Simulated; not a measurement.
ZnCl2 (space group P4_2/nmc, No. 137): the end point of a relaxation with DFT PBEsol, scalar-relativistic, plane waves, PAW.

Space group P4_2/nmc:1 (No. 137). a = 3.646 Å, b = 3.646 Å, c = 11.390 Å, α = 90.00°, β = 90.00°, γ = 90.00°
```
atom  site  symmetry       x       y       z
  Zn    2a      -4m2  0.0000  0.0000  0.0000
  Cl    4d      2mm.  0.0000  0.5000  0.1188
```

Bonds are taken as Cl–Zn below 2.6 Å. Simplification: prune 0- and 1-connected atoms, fold 2-connected ones into links.

What net does this leave?

The result is a uninodal 4-connected, two-periodic (layers) net: Zn is a 4-connected node. Cl becomes part of the edges. It is the sql net, known from the square lattice. The layers lie parallel to (001).

```csv
node,links,point symbol,coordination sequence
Zn,4,4^4.6^2,4 8 12 16 20
```

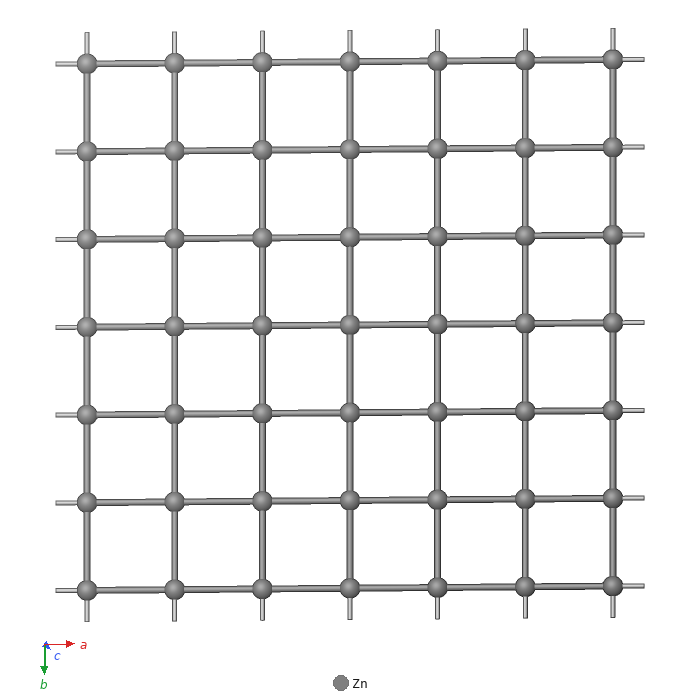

Nodes are coloured by element. One layer is drawn. Edges to nodes outside the piece are drawn as stubs.

The PBEsol cell relaxation behind this (6 atoms in its input) took 22 s on 2 threads of Intel Xeon Platinum 8488C (Sapphire Rapids), with a peak memory of 0.5 GiB. The host was shared, so the time is rough. The program was a development build.
